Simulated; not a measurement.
Run report: MgSn4O8 (charge +2), nudged elastic band (part 2 of 2)

The same run, continued: MgSn4O8 (defect cell, 13 atoms in the cell, total charge +2); DFT PBE, scalar-relativistic, plane waves, PAW, no spin polarisation; cutoff 420 eV, 3×3×3 k-mesh, Gaussian smearing of 0.02 eV. The structure derives from a Materials Project entry. It belongs to a series of runs on one base structure; here: climbing-image band for the jump of Mg by 3.21 A.

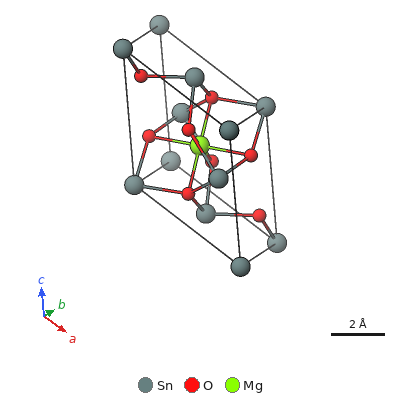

Fig. 1: The starting structure (ball-and-stick view of the cell of the calculation, seen slightly off an axis).

**Output, continued**
```
  k-point 0: bands = ["-62.6077", "-29.4082", "-29.3729", "-29.3727", "-10.9266", "-10.6116", "-10.5710", "-10.3104", "-10.3103", "-10.1767", "-10.0160", "-9.9996", "-9.9991", "-9.9816", "-9.9437", "-9.9435", "-9.9243", "-9.8852", "-9.8639", "-9.8401", "-9.8390", "-9.8387", "-9.7846", "-9.7841", "-8.8017", "-7.1158", "-7.1143", "-6.9502", "-6.9466", "-6.1404", "-6.0708", "-5.5930", "2.0163", "2.2362", "2.2370", "4.8439", "5.0250", "5.9927", "5.9939", "5.9986", "6.3226", "7.3117", "7.3741", "7.3761", "7.4257", "7.9213", "8.0023", "8.4555", "8.4830", "8.4838", "8.6678", "8.6686", "8.8105", "9.1245", "9.1262", "9.4070", "10.3853", "14.1007", "14.1019", "15.2226", "15.7437", "15.7463", "17.8808", "18.4044", "19.2577", "19.4696", "19.8522", "19.8560", "20.3467"]
  k-point 1: bands = ["-62.6077", "-29.4082", "-29.3729", "-29.3727", "-10.8325", "-10.7586", "-10.6723", "-10.3917", "-10.0825", "-10.0744", "-10.0460", "-10.0323", "-9.9932", "-9.9847", "-9.9338", "-9.9187", "-9.8997", "-9.8892", "-9.8638", "-9.8470", "-9.8326", "-9.8283", "-9.7909", "-9.7904", "-8.4763", "-7.6052", "-7.3953", "-7.3426", "-6.5751", "-5.9908", "-5.8359", "-5.7301", "2.6408", "2.7982", "2.8631", "4.4877", "4.8136", "5.0890", "5.5392", "5.9617", "6.4182", "6.5159", "7.0332", "7.3912", "7.4387", "7.9987", "8.0652", "8.3088", "8.3632", "8.4537", "8.6385", "8.6892", "8.7951", "8.8549", "8.9658", "9.2886", "12.3347", "14.3988", "14.7752", "14.8402", "16.3447", "16.5231", "17.5594", "17.8624", "19.5580", "19.7083", "19.8733", "20.1641", "20.4601"]
  k-point 2: bands = ["-62.6077", "-29.4082", "-29.3729", "-29.3727", "-10.7790", "-10.6638", "-10.4935", "-10.4163", "-10.3157", "-10.2117", "-10.1074", "-10.0776", "-9.9730", "-9.9539", "-9.9227", "-9.9144", "-9.9098", "-9.8787", "-9.8657", "-9.8630", "-9.8370", "-9.8277", "-9.8011", "-9.7987", "-8.4801", "-7.5886", "-7.0820", "-6.8826", "-6.7639", "-6.3472", "-6.0068", "-5.7383", "2.3681", "2.7571", "3.1210", "4.9537", "5.3775", "5.5001", "5.7081", "6.0854", "6.2149", "6.3673", "6.8034", "7.0087", "7.1608", "7.5424", "7.8144", "8.1128", "8.3179", "8.4548", "8.5337", "8.5912", "8.7450", "8.9671", "9.1262", "9.2742", "12.5360", "14.2391", "14.7746", "15.3157", "16.7371", "16.9298", "17.8611", "18.3152", "18.5916", "19.0120", "19.7168", "20.0845", "20.4299"]
  k-point 13: bands = ["-62.6077", "-29.4083", "-29.3730", "-29.3728", "-10.7759", "-10.7503", "-10.5610", "-10.5056", "-10.3007", "-10.0658", "-10.0327", "-10.0083", "-9.9972", "-9.9778", "-9.9532", "-9.9257", "-9.9069", "-9.8907", "-9.8642", "-9.8536", "-9.8444", "-9.8236", "-9.7894", "-9.7746", "-8.0852", "-7.4555", "-7.2311", "-7.1472", "-7.0782", "-6.2829", "-5.9557", "-5.8134", "2.7193", "3.1724", "3.4502", "4.4647", "4.9671", "5.3964", "5.6546", "6.0368", "6.5308", "6.7137", "6.8507", "7.2231", "7.3479", "7.4486", "7.8069", "8.0047", "8.2118", "8.2990", "8.3266", "8.3872", "8.5287", "8.7390", "8.9485", "9.0159", "13.2424", "14.2071", "14.7626", "15.1929", "16.6703", "16.9046", "17.6041", "18.7456", "19.4048", "19.5091", "19.7913", "20.1843", "20.2957"]
this run last wrote the band of iteration 9 to [file]
--- NEB band (7 images, 9 band iterations, 412 SCF iterations) ---
  forward barrier  = 0.303506 eV
  backward barrier = 0.303506 eV
  lagrangian_above_aufbau_ev (what the smearing adds, to first order; not taken off the barriers): saddle image -0.000000 eV, end points -0.000000 and -0.000000 eV
  climbing image's point = of an order that was not read
  energies are F+E_penalty+E_count in eV, relative to image 0
  image     s (Å)  Δ vs image 0  max|band force component| (eV/Å)
      0    0.0000      0.000000                                 —
      1    0.7931      0.264023                          3.236e-2
      2    1.5862      0.148403                          4.040e-2
      3    2.3793      0.047139                          3.946e-2
  *   4    3.1724      0.303506                          1.250e-2
      5    3.6993      0.154187                          2.172e-2
      6    4.2261      0.000000                                 —
  climbing-image geometry (image 4):
  cell:  # Å, volume = 150.9258 Å³
    - [-4.8265176449, 0.0, 3.2381666583]
    - [4.8265176449, 0.0, 3.2381666583]
    - [0.0, 4.828367602, -3.2381666583]
  atoms:
    - { symbol: Sn, position: [0.26538631279143954, 0.7100583032138443, 0.4816668340004458] }
    - { symbol: Sn, position: [0.7283806644458883, 0.2837171782599726, 0.5183210099113111] }
    - { symbol: Sn, position: [-0.027062929122151656, -0.0088602780173941, -0.05506318933761394] }
    - { symbol: Sn, position: [0.5461925389900454, 0.5279982020407398, 0.055050916527439146] }
    - { symbol: O, position: [-0.03403992542653918, 0.278662344082803, 0.2830053188907214] }
    - { symbol: O, position: [0.5546113047224932, 0.8412935985851405, 0.3477240009180679] }
    - { symbol: O, position: [0.9776510990361489, 0.7607638273609839, 0.1874190583366998] }
    - { symbol: O, position: [0.41520358883555664, 0.2635210171612491, 0.21380729442633523] }
    - { symbol: O, position: [0.5497034528942761, 0.701394011334652, 0.7861801386871681] }
    - { symbol: O, position: [0.07333425181628228, 0.2902303442958037, 0.8125688338807928] }
    - { symbol: O, position: [0.9935591481481792, 0.7068848645509604, 0.6522634618127915] }
    - { symbol: O, position: [0.49564683069150517, 0.18295263457464458, 0.7169828973076429] }
    - { symbol: Mg, position: [0.12822814937687727, 0.1282323202566012, 0.49999427803819874] }
```

**The last band as extended XYZ (Å, eV, eV/Å)**
```
13
Lattice="-4.8265 0.0000 3.2382 4.8265 0.0000 3.2382 0.0000 4.8284 -3.2382" Properties=species:S:1:pos:R:3:forces:R:3 image=0 energy=-30584.79159
Sn    2.7598    2.5351    1.6216    0.0007  -0.0078  -0.0004
Sn   -2.7600    2.2931    1.6218   -0.0014   0.0090  -0.0054
Sn    0.0040   -0.0087    0.0000   -0.0032   0.0137   0.0006
Sn   -0.0040    0.0087    3.2381    0.0020  -0.0114   0.0003
O     1.3475    1.6075    0.2009    0.0024   0.0093  -0.0053
O     1.3407    1.6209    3.0390    0.0058  -0.0064   0.0020
O    -0.7975    0.9676    4.8634   -0.0007   0.0037  -0.0075
O    -1.1408    0.8094    1.6144   -0.0012  -0.0113   0.0046
O     1.1408    4.0193    1.6143    0.0011   0.0095   0.0041
O     0.7977    3.8609   -1.6129    0.0002  -0.0038  -0.0071
O    -1.3411    3.2079    3.0390   -0.0060   0.0040   0.0016
O    -1.3478    3.2210    0.2006   -0.0003  -0.0078  -0.0034
Mg   -0.0002    2.4144    1.6041    0.0005  -0.0009   0.0158
13
Lattice="-4.8265 0.0000 3.2382 4.8265 0.0000 3.2382 0.0000 4.8284 -3.2382" Properties=species:S:1:pos:R:3:forces:R:3 image=1 energy=-30584.52757
Sn    2.7148    2.5135    1.6639    0.0384   0.0138  -0.0294
Sn   -2.7149    2.3150    1.6638   -0.0384  -0.0137  -0.0289
Sn    0.0777   -0.2212   -0.0292   -0.0274   0.0219  -0.0270
Sn   -0.0778    0.2213    3.2090    0.0274  -0.0221  -0.0269
O     1.4727    1.4120    0.1692   -0.0362   0.0473   0.0098
O     1.3584    1.6895    3.0829   -0.0099   0.0003  -0.0469
O    -0.7440    1.0139    4.9753   -0.0073  -0.0186  -0.0556
O    -1.0824    0.8704    1.4997   -0.0471  -0.0399   0.0275
O     1.0823    3.9581    1.4997    0.0471   0.0400   0.0275
O     0.7440    3.8146   -1.5010    0.0073   0.0186  -0.0557
O    -1.3585    3.1390    3.0829    0.0101  -0.0002  -0.0469
O    -1.4728    3.4165    0.1692    0.0361  -0.0475   0.0098
Mg    0.0000    2.4142    1.0206    0.0001   0.0001   0.2427
13
Lattice="-4.8265 0.0000 3.2382 4.8265 0.0000 3.2382 0.0000 4.8284 -3.2382" Properties=species:S:1:pos:R:3:forces:R:3 image=2 energy=-30584.64319
Sn    2.5652    2.4723    1.6553   -0.0611  -0.0503   0.0136
Sn   -2.5653    2.3561    1.6553    0.0613   0.0504   0.0136
Sn    0.1132   -0.3273   -0.0173   -0.0048  -0.1026   0.0325
Sn   -0.1132    0.3274    3.2208    0.0047   0.1026   0.0324
O     1.5718    1.3029    0.1009    0.0993  -0.0782  -0.0145
O     1.4088    1.6601    3.1722    0.0430  -0.0118   0.0554
O    -0.7367    1.0709    5.0563    0.0008   0.0355   0.0701
O    -0.9378    0.9846    1.4448    0.0713   0.0549   0.0231
O     0.9378    3.8439    1.4448   -0.0713  -0.0548   0.0231
O     0.7366    3.7575   -1.4201   -0.0008  -0.0355   0.0701
O    -1.4088    3.1683    3.1722   -0.0430   0.0118   0.0554
O    -1.5718    3.5256    0.1009   -0.0994   0.0782  -0.0145
Mg    0.0000    2.4142    0.3814   -0.0001   0.0000  -0.3602
13
Lattice="-4.8265 0.0000 3.2382 4.8265 0.0000 3.2382 0.0000 4.8284 -3.2382" Properties=species:S:1:pos:R:3:forces:R:3 image=3 energy=-30584.74445
Sn    2.3270    2.3750    1.6219    0.0757   0.0583  -0.0191
Sn   -2.3270    2.4534    1.6219   -0.0757  -0.0583  -0.0190
Sn    0.1209   -0.3444    0.0319    0.0017  -0.0167  -0.0496
Sn   -0.1209    0.3444    3.2700   -0.0018   0.0168  -0.0487
O     1.5972    1.2795   -0.0388    0.0179  -0.0061   0.0048
O     1.4288    1.6378    3.3000    0.0090  -0.0074  -0.0201
O    -0.8748    1.0220    5.0703    0.0595   0.0666  -0.0184
O    -0.7516    1.0853    1.4323   -0.0124   0.0045  -0.0245
O     0.7516    3.7431    1.4323    0.0126  -0.0048  -0.0246
O     0.8748    3.8064   -1.4060   -0.0597  -0.0664  -0.0185
O    -1.4288    3.1906    3.3000   -0.0089   0.0074  -0.0201
O    -1.5972    3.5488   -0.0388   -0.0179   0.0061   0.0047
Mg    0.0000    2.4142   -0.1681    0.0000  -0.0001   0.2527
13
Lattice="-4.8265 0.0000 3.2382 4.8265 0.0000 3.2382 0.0000 4.8284 -3.2382" Properties=species:S:1:pos:R:3:forces:R:3 image=4 energy=-30584.48809
Sn    2.1462    2.3257    1.5989   -0.0039   0.0030   0.0021
Sn   -2.1462    2.5026    1.5989    0.0038  -0.0030   0.0022
Sn    0.0879   -0.2659    0.0620   -0.0063  -0.0120  -0.0026
Sn   -0.0878    0.2658    3.3001    0.0063   0.0120  -0.0026
O     1.5093    1.3665   -0.1243   -0.0023   0.0044   0.0030
O     1.3837    1.6789    3.3942   -0.0001   0.0033   0.0008
O    -1.0468    0.9049    5.0224    0.0014   0.0036   0.0000
O    -0.7321    1.0323    1.5055    0.0013  -0.0034  -0.0013
O     0.7321    3.7960    1.5055   -0.0013   0.0034  -0.0013
O     1.0469    3.9234   -1.4540   -0.0014  -0.0036   0.0000
O    -1.3836    3.1494    3.3942    0.0001  -0.0033   0.0008
O    -1.5092    3.4619   -0.1243    0.0023  -0.0044   0.0030
Mg    0.0000    2.4142   -0.7886    0.0000   0.0000  -0.0042
13
Lattice="-4.8265 0.0000 3.2382 4.8265 0.0000 3.2382 0.0000 4.8284 -3.2382" Properties=species:S:1:pos:R:3:forces:R:3 image=5 energy=-30584.63741
Sn    2.0849    2.3018    1.6000   -0.0748  -0.0065   0.0287
Sn   -2.0848    2.5265    1.6000    0.0747   0.0066   0.0289
Sn    0.0607   -0.1601    0.0368   -0.0380   0.0993  -0.0016
Sn   -0.0606    0.1600    3.2749    0.0380  -0.0995  -0.0019
O     1.4330    1.4693   -0.1734   -0.0642   0.0918  -0.0029
O     1.3414    1.6820    3.4357   -0.0356  -0.0007   0.0793
O    -1.1129    0.8399    4.9611   -0.0471  -0.0504  -0.0033
O    -0.7522    1.0039    1.5477   -0.0239  -0.0257   0.0687
O     0.7523    3.8244    1.5477    0.0238   0.0257   0.0687
O     1.1130    3.9883   -1.5152    0.0471   0.0504  -0.0033
O    -1.3413    3.1462    3.4357    0.0356   0.0006   0.0793
O    -1.4329    3.3590   -0.1734    0.0641  -0.0918  -0.0029
Mg    0.0000    2.4141   -1.2254    0.0001   0.0001  -0.3377
13
Lattice="-4.8265 0.0000 3.2382 4.8265 0.0000 3.2382 0.0000 4.8284 -3.2382" Properties=species:S:1:pos:R:3:forces:R:3 image=6 energy=-30584.79159
Sn    2.0667    2.2933    1.6166   -0.0007   0.0078   0.0004
Sn   -2.0665    2.5352    1.6163    0.0014  -0.0090   0.0054
Sn    0.0040   -0.0087    0.0000   -0.0020   0.0114  -0.0003
Sn   -0.0040    0.0087    3.2381    0.0032  -0.0137  -0.0006
O     1.3478    1.6074   -0.2006    0.0003   0.0078   0.0034
O     1.3411    1.6204    3.4374    0.0060  -0.0040  -0.0016
O    -1.1408    0.8090    4.8620   -0.0011  -0.0095  -0.0041
O    -0.7977    0.9674    1.6129   -0.0002   0.0038   0.0071
O     0.7975    3.8608    1.6129    0.0007  -0.0037   0.0075
O     1.1408    4.0190   -1.6144    0.0012   0.0113  -0.0046
O    -1.3407    3.2075    3.4374   -0.0058   0.0064  -0.0020
O    -1.3475    3.2209   -0.2009   -0.0024  -0.0093   0.0053
Mg    0.0002    2.4139   -1.6041   -0.0005   0.0009  -0.0158
```

This output came from the following input.

**The input**
```yaml
crystal:
  lattice:
    - [-4.8265176449, 0.0, 3.2381666583]
    - [4.8265176449, 0.0, 3.2381666583]
    - [0.0, 4.828367602, -3.2381666583]
  atoms:
    - { symbol: Sn, position: [0.2270043836, 0.7988116619, 0.5250351929] }
    - { symbol: Sn, position: [0.7738089519, 0.201967125, 0.4749310306] }
    - { symbol: Sn, position: [-0.0013024739, -0.000481624, -0.0017952645] }
    - { symbol: Sn, position: [0.5013024739, 0.500481624, 0.0017952645] }
    - { symbol: O, position: [0.0578818331, 0.3370724731, 0.3329181125] }
    - { symbol: O, position: [0.498200179, 0.7759857707, 0.3357041417] }
    - { symbol: O, position: [0.9337666973, 0.7685382574, 0.20039787] }
    - { symbol: O, position: [0.4512680428, 0.2149101775, 0.1676340793] }
    - { symbol: O, position: [0.5473113654, 0.7836666007, 0.8324396049] }
    - { symbol: O, position: [0.0681391323, 0.2334063505, 0.7996378511] }
    - { symbol: O, position: [0.9403663225, 0.6625098995, 0.6643956138] }
    - { symbol: O, position: [0.5041470545, 0.2248982539, 0.6670946741] }
    - { symbol: Mg, position: [0.497722576, 0.4976883267, 0.5000492689] }
total_charge: 2
basis:
  ecutwfc: 420
  xc_grid: 2
kpoints:
  mp_grid: { grid: [3, 3, 3], shift: [0.0, 0.0, 0.0] }
hamiltonian:
  xc: pbe
scf:
  occupations: { method: gaussian, width: 0.02 }
output:
  forces: true
neb:
  images: 5
  f_tol: 0.05
  max_iterations: 70
  order_check: false
  final_atoms:
    - { symbol: Sn, position: [0.2729956164, 0.7011883381, 0.4749648071] }
    - { symbol: Sn, position: [0.7261910481, 0.298032875, 0.5250689694] }
    - { symbol: Sn, position: [-0.0013024739, -0.000481624, -0.0017952645] }
    - { symbol: Sn, position: [0.5013024739, 0.500481624, 0.0017952645] }
    - { symbol: O, position: [-0.0041470545, 0.2751017461, 0.3329053259] }
    - { symbol: O, position: [0.5596336775, 0.8374901005, 0.3356043862] }
    - { symbol: O, position: [0.9526886346, 0.7163333993, 0.1675603951] }
    - { symbol: O, position: [0.4318608677, 0.2665936495, 0.2003621489] }
    - { symbol: O, position: [0.5662333027, 0.7314617426, 0.79960213] }
    - { symbol: O, position: [0.0487319572, 0.2850898225, 0.8323659207] }
    - { symbol: O, position: [1.001799821, 0.7240142293, 0.6642958583] }
    - { symbol: O, position: [0.4421181669, 0.1629275269, 0.6670818875] }
    - { symbol: Mg, position: [0.002277424, 0.0023116733, 0.4999507311] }
```

Launched with:
```bash
dft run input.yaml --threads 4 --pin off --max-ram 8192MiB --backend cpu --events-out ev --progress --plain --runs-dir out
```

**Key numbers**

- outcome: converged
- barrier, forward: 0.303 eV
- barrier, backward: 0.303 eV
- electrons treated: 112
- hardware: 4 threads of Arm Neoverse V1, 24 GiB of memory available, shared host
- wall time: 5.5 min (CPU time 14 min)
- peak memory: 1.1 GiB

**Remarks**

The order of the saddle point was not checked.
